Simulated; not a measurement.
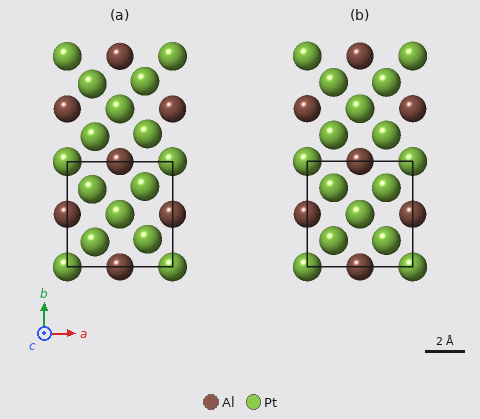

The structure of solid AlPt$_{3}$ (built on the database_127 type) before (left) and after (right) a relaxation, at one scale.

Style: spheres-only. Shown: the cell of the calculation, repeated 1 × 2 × 1 with one cell outlined, along the c axis.

Case: structure listed in a database for this formula (P4/mbm, No. 127).

All numbers below come from an electronic-structure code, DFT PBE, scalar-relativistic, plane waves, PAW.

The input:
```yaml
crystal:
  lattice:
    - [5.534439, 0.0, 0.0]
    - [0.0, 5.534439, 0.0]
    - [0.0, 0.0, 3.941753]
  atoms:
    - { symbol: Al, position: [0.0, 0.5, 0.5] }
    - { symbol: Al, position: [0.5, 0.0, 0.5] }
    - { symbol: Pt, position: [0.763086, 0.263086, 0.0] }
    - { symbol: Pt, position: [0.236914, 0.736914, 0.0] }
    - { symbol: Pt, position: [0.263086, 0.236914, 0.0] }
    - { symbol: Pt, position: [0.736914, 0.763086, 0.0] }
    - { symbol: Pt, position: [0.5, 0.5, 0.5] }
    - { symbol: Pt, position: [0.0, 0.0, 0.5] }
basis:
  ecutwfc: 420
kpoints:
  mp_grid: { grid: [8, 8, 10] }
hamiltonian:
  xc: pbe
scf:
  occupations: { method: gaussian, width: 0.1 }
output:
  forces: true
  stress: true
  eigenvalues: true
relax:
  adjacent_minimum: "off"
  f_tol: 0.01
  max_steps: 80
  cell: { stress_tol: 0.05 }
```

Launched with:
```bash
dft run input.yaml --threads 1 --pin off --max-ram 2560MiB --backend cpu --events-out ev --progress --plain --runs-dir out
```

Question: Describe what moved and what it gained.

Answer: The energy falls by 10.8 meV per cell of the calculation in 4 accepted moves (5 points after the start). Largest force component: 0.029 eV/Å at the start, under 0.0001 eV/Å at the end. Pressure: −0.47 GPa at the start and 0.02 GPa at the end. At 1 point the geometry stayed and the basis and grid were re-selected for the new cell (energy shift of 0.2 meV per cell of the calculation at most each time). The largest moves relative to the cell, 0.10 Å, are those of Pt3, Pt4, Pt5 and Pt6. Pt3 goes along [−1 −1 0]. Al stays in place. Cell: a = b 5.534 → 5.543 Å (+0.2 %), c 3.942 → 3.919 Å (−0.6 %). Volume −0.3 %. Among the contacts that change: Al1–Pt5 2.850 → 2.771 Å, Al1–Pt3 2.706 → 2.771 Å, Pt3–Pt7 2.779 → 2.771 Å, Al1–Pt7 2.767 → 2.771 Å. The space group (tolerance 0.01 Å) goes from P4/mbm (No. 127) to Pm-3m (No. 221).

Run time: the PBE cell relaxation behind this (8 atoms in its input) took 5.5 min on one thread of Arm Neoverse V1, with a peak memory of 0.74 GiB. The host was shared, and the program was a development build.
